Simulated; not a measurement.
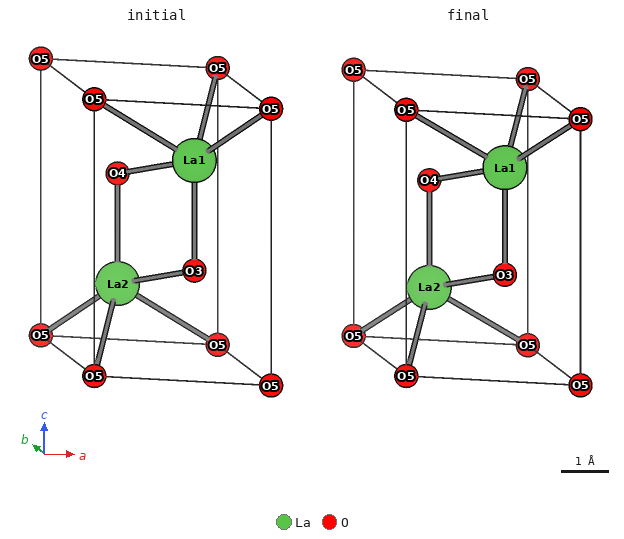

The structure of solid La₂O₃ (built on the database structure type) before (left) and after (right) a relaxation, at one scale.

Style: ball-and-stick. Shown: the cell of the calculation, slightly off an axis.

The calculation used DFT, LDA, plane waves, PAW.

The input:
```yaml
crystal:
  lattice:
    - [3.9404478293, 0.0, 0.0]
    - [-1.9702239147, 3.4125279225, 0.0]
    - [0.0, 0.0, 6.1873564511]
  atoms:
    - { symbol: La, position: [0.6666666667, 0.3333333333, 0.7526274768] }
    - { symbol: La, position: [0.3333333333, 0.6666666667, 0.2473725232] }
    - { symbol: O, position: [0.6666666667, 0.3333333333, 0.3546952482] }
    - { symbol: O, position: [0.3333333333, 0.6666666667, 0.6453047518] }
    - { symbol: O, position: [0.0, 0.0, 0.0] }
kpoints:
  mp_grid: { grid: [6, 6, 4] }
hamiltonian:
  xc: lda
scf:
  occupations: { method: fermi_dirac, width: 0.02 }
relax:
  f_tol: 0.005
  cell: {}
```

Command:
```bash
dft run input.yaml --threads 2 --pin off --max-ram 20275MiB --backend cpu --events-out ev --progress --plain --runs-dir out
```

**Summarise the run.**

The energy falls by 28.0 meV per atom in 6 accepted moves (9 points after the start). Largest force component: 0.19 eV/Å at the start, 0.0023 eV/Å at the end. Pressure: −7.99 GPa at the start and −0.01 GPa at the end. The line search rejected the trial step at point 1 of the run, counted from 0. At 2 points the geometry stayed and the basis and grid were re-selected for the new cell (energy shift of 2.8 meV per atom at most each time). The largest moves relative to the cell, 0.020 Å, are those of La1 and La2. La2 goes along −c. Largest moves by element: La 0.020 Å, O 0.007 Å. The volume changes by −6.6 %, with a = b 3.940 → 3.883 Å (−1.5 %), c 6.187 → 5.951 Å (−3.8 %). Among the contacts that change: La1–O5 2.742 → 2.671 Å, La1–O3 2.462 → 2.396 Å, La1–O4 2.370 → 2.334 Å. The space group stays P-3m1 (No. 164).

Time and hardware: the LDA relaxation behind this (5 atoms in its input) needed 9.8 s on 2 threads of AMD EPYC 7R13 (Zen 3), with a peak memory of 0.59 GiB. The host was shared, so the time is rough. The program was a development build.
